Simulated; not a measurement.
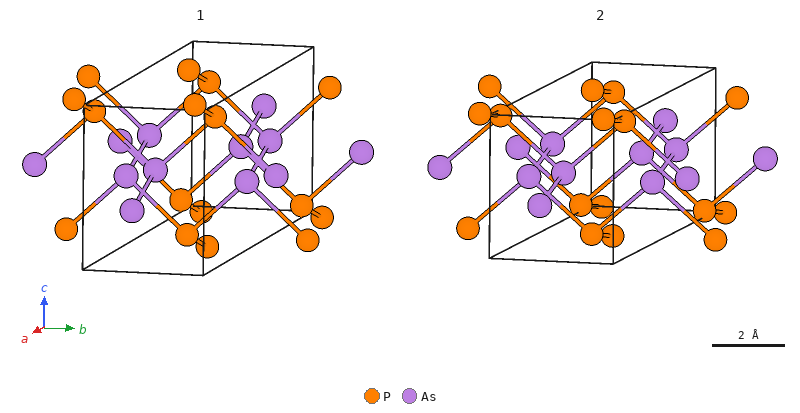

Two geometries of a crystal of AsP (built on the database structure type), drawn at one scale. One is the start of a relaxation, the other its converged end. A ball-and-stick model of the conventional cell (2 times the calculation's cell), seen slightly off an axis. Lengths and directions refer to the drawn axes.

Theory: DFT, PBEsol, plane waves, PAW. Settings: plane-wave cutoff 420 eV; k-point mesh 6 × 6 × 4; occupations fermi dirac; smearing width 0.03 eV; no spin polarisation; cell and atoms relaxed; force threshold 0.01 eV/Å; at most 120 steps.

Q: Which geometry has the lower energy?

A: Structure 2 is the relaxed one. The energy falls by 0.161 eV per cell of the calculation in 7 accepted moves (9 points after the start). Largest force component: 0.064 eV/Å at the start, 0.0016 eV/Å at the end. The pressure goes from −2.53 to 0.00 GPa. The line search rejected the trial step at point 4 of the run, counted from 0. At 1 point the geometry stayed and the basis and grid were re-selected for the new cell (energy shift of 1.3 meV per cell of the calculation at most each time). The largest moves relative to the cell, 0.15 Å, are those of P atoms. Largest moves by element: P 0.15 Å, As 0.12 Å. The volume changes by −15.9 %, with a 11.301 → 10.587 Å (−6.3 %), b 3.513 → 3.601 Å (+2.5 %), c 4.651 → 4.072 Å (−12.5 %), β 92.3° → 90.1°. Near-neighbour distances that change, for instance: As–P 3.524 → 3.086 Å, P–P 2.219 → 2.203 Å, As–P 2.379 → 2.393 Å, As–As 2.537 → 2.524 Å. Bond angles that change, for instance: P–As–As 100.3° → 95.3°, P–P–As 103.3° → 99.4°, As–P–As 95.2° → 97.6°. The space group stays C2/m (No. 12). Cost: 17 s on 2 threads of Intel(R) Xeon(R) Platinum 8488C (Sapphire Rapids) (shared host), peak memory 0.49 GiB.

Limits of the set-up: without a dispersion correction the spacing of layers or molecules that only dispersion holds together is unreliable.
